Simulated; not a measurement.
# Energy of MgO along a shift of atoms along one path

System: MgO (2 atoms in the cell).
Method: DFT PBEsol, scalar-relativistic, plane waves, PAW, PAW set soft_1, no spin polarisation.

The 5 runs differ only in the geometry, by a shift of atoms along one path in a fixed cell. The shift s is measured from run 3: O2 moves along the Cartesian direction (−1.00, 0.00, 0.00), and Mg1 with it in fixed proportion. The structure derives from an entry of the Crystallography Open Database.

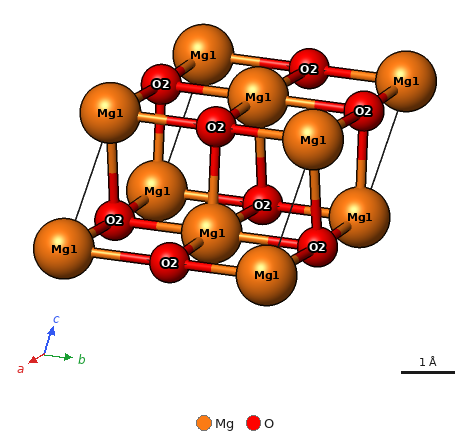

Figure 1. The structure of run 3 (ball-and-stick view of the cell 2 times as large as that of the calculation, set on its symmetry axes, seen slightly off an axis; atoms are numbered from 1 in the order of the input).

**Input of run 3**
```yaml
crystal:
  lattice:
    - [0.0, 2.1075959641, 2.1075959641]
    - [2.1075959641, 0.0, 2.1075959641]
    - [2.1075959641, 2.1075959641, 0.0]
  atoms:
    - { symbol: Mg, position: [-0.0126180202, 0.0126180202, 0.0252360405] }
    - { symbol: O, position: [0.5191687594, 0.4808312406, 0.4616624812] }
basis:
  ecutwfc: 520.0
kpoints:
  mp_grid: { grid: [10, 10, 10] }
hamiltonian:
  xc: pbesol
  pseudopotentials: { kind: paw, paw: { folder: soft_1 } }
scf:
  occupations: { method: gaussian, width: 0.05 }
output:
  forces: true
  stress: true
  eigenvalues: true
```

Command:
```bash
dft run input.yaml --threads 1 --pin off --max-ram 2048MiB --backend cpu --events-out ev --progress --plain --runs-dir out
```

Lattice vectors (Å) and fractional positions of run 3:
```
   0.000000    2.107596    2.107596
   2.107596    0.000000    2.107596
   2.107596    2.107596    0.000000
Mg -0.012618  0.012618  0.025236
O   0.519169  0.480831  0.461662
```

Run 2 differs from it as follows:
```diff
-    - { symbol: Mg, position: [-0.0126180202, 0.0126180202, 0.0252360405] }
-    - { symbol: O, position: [0.5191687594, 0.4808312406, 0.4616624812] }
+    - { symbol: Mg, position: [-0.0063090101, 0.0063090101, 0.0189270304] }
+    - { symbol: O, position: [0.5095843797, 0.4904156203, 0.4712468609] }
```

**Results, with one run withheld**

| run | shift s of O2 (Å) | free energy per atom, from the lowest run given (meV) | pressure (GPa) | gap on the mesh (eV) | force along the path (eV/Å) |
| --- | --- | --- | --- | --- | --- |
| 1 | −0.0808 | 0.00 | 0.83 | 4.62 | −0.598 |
| 2 | −0.0404 | ? | ? | ? | ? |
| 3 | 0.0000 | 54.57 | 4.39 | 4.60 | −2.263 |
| 4 | 0.0404 | 113.00 | 7.82 | 4.59 | −3.599 |
| 5 | 0.0808 | 203.73 | 12.71 | 4.58 | −5.493 |

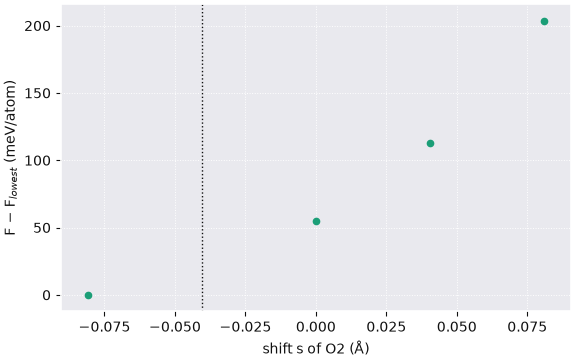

Figure 2. Free energy per atom of the runs given; the dotted line marks run 2.

Estimate the energy of run 2 from the others.

A quadratic polynomial in the coordinate, fitted to the 4 runs given, misses them by at most 2.52 meV per atom. With x = s − 0.0101, it reads F = 66.1 + 1404.1 x + 7485.2 x² (meV per atom). At run 2 it gives 14.28 meV per atom, and the run itself gives 18.99. The slope of the fit gives a force −dF/ds of −1.296 eV/Å along the path (summed over the atoms that move), and the printed forces give −1.311 eV/Å. The fit has no minimum inside this range. The gap on the mesh goes, without turning, from 4.62 eV in run 1 to 4.58 eV in run 5; run 2 has 4.61 eV. These are gaps of this functional on this mesh, which can miss the band edges; they aren't the measured gap.

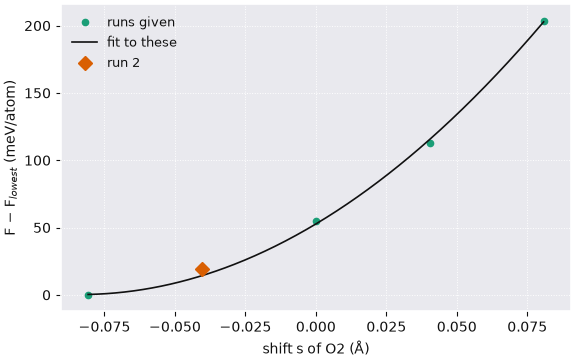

Figure 3. The fit and the withheld run.

**Output, shortened to warnings, some set-up lines, iterations and results (run 2)**
```
Warning: [file] the record states the generating functional pbe (its physics header spells it `PBE`), which answers neither for hamiltonian.xc's functional nor for the pbesol family's — results may be inconsistent (PPs are generated against a specific XC)
Warning: [file] the record states the generating functional pbe (its physics header spells it `PBE`), which answers neither for hamiltonian.xc's functional nor for the pbesol family's — results may be inconsistent (PPs are generated against a specific XC)
Basis set: ecut = 520 eV, 531 PW (Γ), exchange–correlation on 48×48×48 points (8 copies of the dense FFT grid, shifted against one another)
Symmetry: 2 space group operations
k-points: 282 of 1000 (time reversal used)
Initial density: superposition of atomic densities (chi_scale 0.1, normalization cell, long waves kept (reshape's long-wave potential 0.00 eV rms))
[...]
SCF iter   1: F=—  HF=-2475.824811 eV  |F-HF|=—  |Δ(HF+E_count)|=         —  Δρ=7.13e-2  dr2=4.88e-1  ethr=3.10e-3  ⟨swp⟩=6.0  Hψ=21054  notcnv=0
SCF iter   2: F=—  HF=-2475.778296 eV  |F-HF|=—  |Δ(HF+E_count)|=   4.65e-2  Δρ=2.71e-2  dr2=8.06e-2  ethr=3.05e-3  ⟨swp⟩=2.9  Hψ=7574  notcnv=0
SCF iter   3: F=—  HF=-2475.813361 eV  |F-HF|=—  |Δ(HF+E_count)|=   3.51e-2  Δρ=5.06e-3  dr2=3.51e-3  ethr=5.04e-4  ⟨swp⟩=2.8  Hψ=6097  notcnv=0
SCF iter   4: F=—  HF=-2475.815844 eV  |F-HF|=—  |Δ(HF+E_count)|=   2.48e-3  Δρ=4.26e-4  dr2=2.15e-5  ethr=2.19e-5  ⟨swp⟩=2.2  Hψ=6577  notcnv=0
SCF iter   5: F=—  HF=-2475.815839 eV  |F-HF|=—  |Δ(HF+E_count)|=   5.04e-6  Δρ=1.14e-4  dr2=1.55e-6  ethr=1.35e-7  ⟨swp⟩=2.1  Hψ=5648  notcnv=0
SCF iter   6: F=-2475.815838 eV  HF=-2475.815838 eV  |F-HF|=9.19e-10  |Δ(HF+E_count)|=   4.70e-7  Δρ=6.49e-6  dr2=2.61e-9  ethr=6.25e-10  ⟨swp⟩=3.4  Hψ=13389  notcnv=0
SCF 1 converged in 6 iterations: F = -2475.815838 eV  dr2 = 2.61e-9
SCF converged after 6 iterations
Free energy (F): -2475.815838 eV
Harris-Foulkes:  -2475.815838 eV  (|F-HF|=9.19e-10)
Internal energy: -2475.815838 eV  (E = F + TS)
E sigma→0 (E₀):  -2475.815838 eV
Fermi energy:    10.192585 eV
--- Per-component energies (eV) ---
  E_band       = -293.660511
  E_kinetic    = 242.782015
  E_local      = -1697.355061  (includes V_loc(G=0)·N_el)
  E_nonlocal   = 247.801148
  E_hartree    = 562.756245
  E_xc         = -99.381182
  E_vxc        = -128.013635  (∫ρ·V_xc dr)
  E_paw        = -446.279764  (= ΣΔE_a)
  E_vpaw       = -84.387588  (= ΣTr[D̂ρ^β])
  E_aug_tail   = 0.000194  (compensation charges beyond the density's cutoff)
  E_ewald      = -1286.233584
  E_core_change = 0.094150  (= ΣΔE_core)
  E_smearing   = -0.000000  (= −TS)
  E_closure    = -0.000000  (closes the sum)
  Σ components = -2475.815838   (vs F -2475.815838, Δ=0.00e0)
--- Forces (eV/Å), atoms counted from 1 ---
  atom   1  Mg    -0.79055200    -0.34022933     0.00000000
  atom   2  O      0.79057167     0.34023933     0.00000000
  max |Σ_I F_I| component: 1.97e-5 eV/Å
--- Stress (GPa, compression-positive) ---
        5.853716      -0.553049       0.000000
       -0.553048       1.022213       0.000000
        0.000000       0.000000      -0.519994
  P = ⅓ Tr σ = 2.1186 GPa (21.186 kbar)
```

Warnings of the run: the PAW datasets were made with another functional.

Run times: 5 timed runs behind this (PBEsol single point; inputs of 2 atoms) needed 7.8 to 13 s of wall time each (median 13 s), on one thread of Arm Neoverse N1. The hosts were shared, so the times are rough. The program was a development build.
